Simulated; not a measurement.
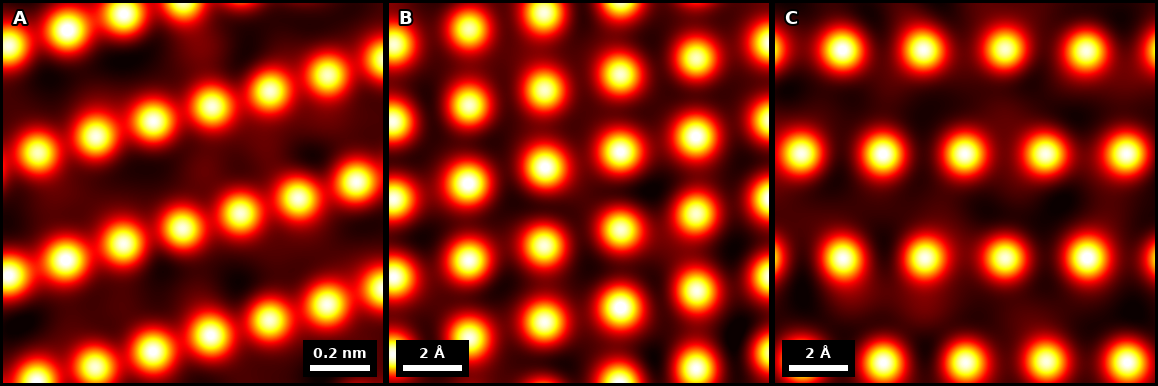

Three views of Sr (P6/mmm, No. 191) along different zone axes. The image is simulated as a sum over atoms of Z^1.6, blurred by a 1.23 Å probe (no channelling). The speckle of an amorphous layer was added. Structure: coordinates from a relaxation with the program, DFT r2SCAN, scalar-relativistic, plane waves, PAW.

```xyz
1
Lattice="4.1061 0.0000 0.0000 -2.0531 3.5560 0.0000 0.0000 0.0000 3.7822" Properties=species:S:1:pos:R:3 pbc="T T T"
Sr    0.0000    0.0000    0.0000
```

Question: Match the panels to the zone axes [101], [210] and [211].

Answer: A is [210]: projected cell 2.05 × 3.78 Å, 90°, plane group p2mm. B is [211]: projected cell 2.65 × 2.65 Å, 102°, plane group c2mm. C is [101]: projected cell 2.78 × 3.82 Å, 111°, plane group c2mm.

Timing: the r2SCAN cell relaxation behind this (3 atoms in its input) needed 4.5 min (wall time) on one thread (processor not recorded). The program was a development build.
